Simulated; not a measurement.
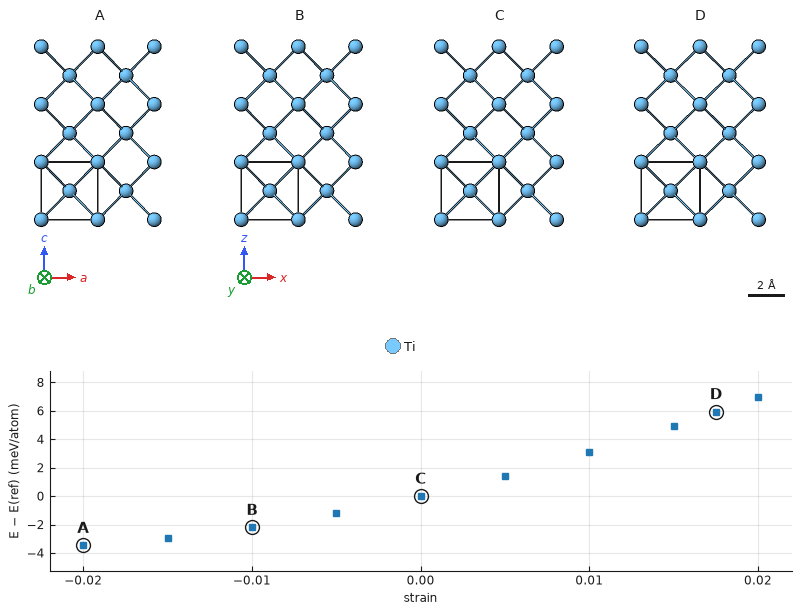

Energy scan for crystalline Ti (Im-3m), in which the cell is strained along x alone, with the atoms kept at their fractional coordinates. x, y and z are the Cartesian axes of the input. The lettered frames are marked on the plot. A ball-and-stick model of the conventional cell (2 times the calculation's cell), repeated 2 × 2 × 3 with one cell outlined, seen along the b axis. Lengths and directions refer to the drawn axes.

Computed with DFT PBE, scalar-relativistic, plane waves, PAW. (plane-wave cutoff 420 eV; k-point mesh 20 × 20 × 20; occupations gaussian; smearing width 0.15 eV; no spin polarisation). Energies (free energies at the smearing named) are counted from the cell as listed in its source, which wasn't relaxed.

**Read off the main features of the energy profile.**

Of the computed points the lowest is at the strain −0.02, −3.5 meV/atom. The energy is still falling at the end of the range, so the minimum along this coordinate lies there or beyond. The end points stand at −3.5 meV/atom (−0.02) and 7.0 meV/atom (0.02). The unrelaxed reference is under a pressure of −2.4 GPa, which tilts the curve. The distortion takes the space group from Im-3m to I4/mmm. At the strain −0.02 the cell of the drawing goes a 3.282 → 3.216 Å.

Timing: 10 of the runs behind this (PBE single point) needed 1.6 to 4.2 s of wall time each (median 3.9 s), on one thread (processor not recorded). The program was a development build.
